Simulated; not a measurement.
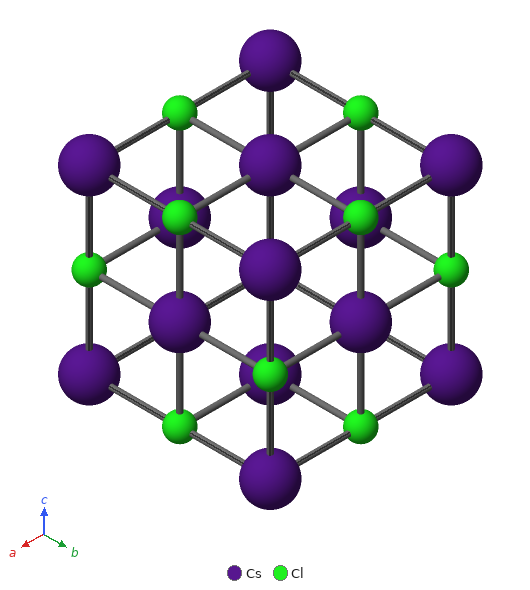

The crystal in a ball-and-stick representation, seen along [111]. The parallelepiped is the conventional unit cell.

Cell parameters: a = 7.013 Å, b = 7.013 Å, c = 7.013 Å, α = 90.00°, β = 90.00°, γ = 90.00°.

The composition is CsCl.

Q: To which lattice type does it belong?

A: Face-centred cubic.

Q: What does the coordination shell of Cl look like?

A: Each Cl has six Cs in an octahedral arrangement at about 3.5 Å.

Q: How do the bonded atoms link up through the crystal?

A: The bonds build a three-dimensional framework.

The structure comes from a structure listed in the Materials Project. Earlier steps of the study may have refined or changed the cell and positions. A calculation with the program used it as input.

Run time: the run behind this (2 atoms in its input, 2 SCF iterations) took 3.5 s on one thread (processor not recorded). The program was a development build.
